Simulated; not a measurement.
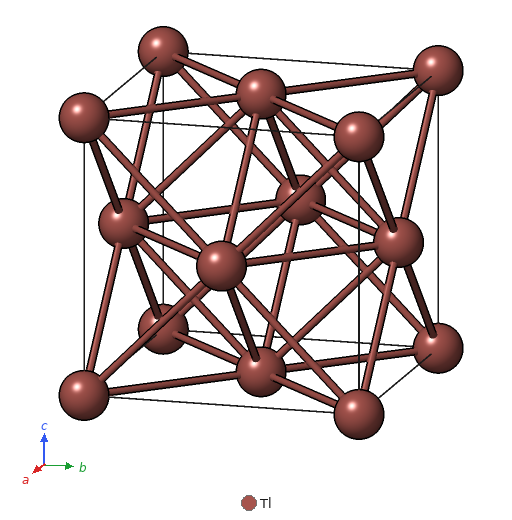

Shown here is a ball-and-stick view of the crystal, taken slightly off an axis. The parallelepiped is the conventional unit cell.

Unit-cell dimensions: a = 4.39 Å, b = 4.39 Å, c = 4.39 Å, α = 90.00°, β = 90.00°, γ = 90.00°.

Bonding distances used: Tl–Tl up to 3.47 Å (cut-off distances).

Determine the atoms per cell.

Answer. 4 (thallium), counting shared atoms by their share.

Structure type?

Answer. Face-centred cubic (Cu type).

What is the topology of the bonding, in broad terms?

Answer. The bonds build a three-dimensional framework.

The model was built from a structure as deposited in the Crystallography Open Database. The cell was then strained or its atoms displaced on purpose. The program was used for an electronic-structure calculation on it.

At this level of theory the cell isn't at rest (compressed, at 31 GPa), so its distances can differ from those at equilibrium, the more so the softer the solid.

Time and hardware: the run behind this took 4.8 s (wall time) on one thread of Intel Xeon Platinum 8259CL (Skylake/Cascade Lake). The host was shared with other jobs. The program was a development build.
